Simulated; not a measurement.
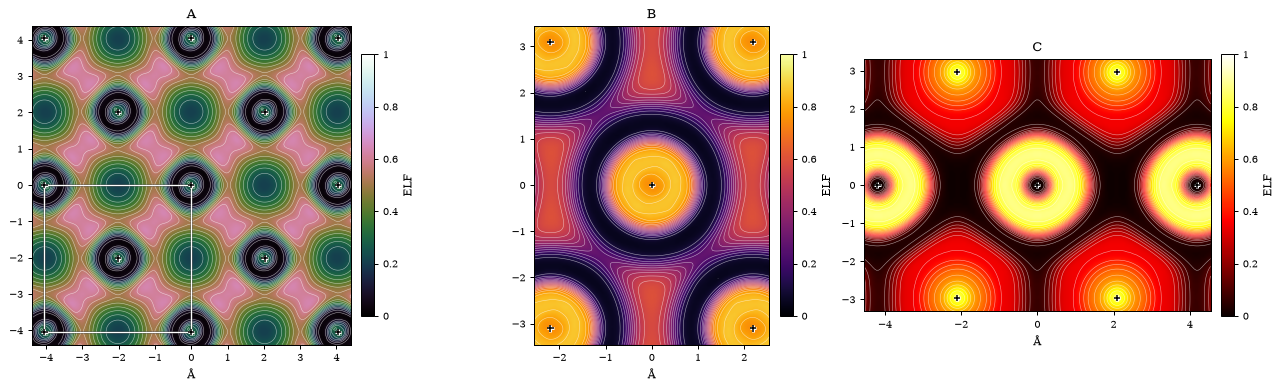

The electron localisation function of 3 systems, each on a plane through atoms (crosses mark nuclei in the plane).

The calculation used DFT PBE, scalar-relativistic, plane waves, PAW.

System 1: RbAu, the (101̄) plane of the conventional cell. Space group Pm-3m.

```
Rb Au
1.0
     4.19523    0.00000    0.00000
     0.00000    4.19523    0.00000
     0.00000    0.00000    4.19523
Rb Au
1 1
Direct
  0.50000 0.50000 0.50000
  0.00000 0.00000 0.00000
```

System 2: Ca, the (11̄0) plane of the conventional cell. Space group Im-3m.

System 3: Al, the (100) plane of the conventional cell. Space group Fm-3m; computed without spin polarisation.

```xyz
4
Lattice="4.0415 0.0000 0.0000 0.0000 4.0415 0.0000 0.0000 0.0000 4.0415" Properties=species:S:1:pos:R:3 pbc="T T T"
Al    0.0000    0.0000    0.0000
Al    2.0207    2.0207    0.0000
Al    2.0207    0.0000    2.0207
Al    0.0000    2.0207    2.0207
```

> Which map belongs to which system?

Panel A is system 3, Al: the plane holds Al. Al–Al (2.86 Å): the ELF peaks at about 0.65 between the atoms. Panel B is system 2, Ca: the plane holds Ca. Ca–Ca (3.80 Å): the ELF is about 0.30 at the midpoint; no localised pair shows between them. Panel C is system 1, RbAu: the plane holds Rb and Au. Rb–Au (3.63 Å): the ELF is about 0.05 at the midpoint; no shared electron pair shows on this line.

Run times: 3 timed runs behind this (PBE cell relaxation) needed 4.7 to 24 s of wall time each, on one thread of various Arm Neoverse and Intel Xeon processors. Launch command: `dft run input.yaml --threads 1 --pin off --max-ram 2560MiB --backend cpu --events-out ev --progress --plain --runs-dir out`. The hosts were shared, so the times are rough. The program was a development build.
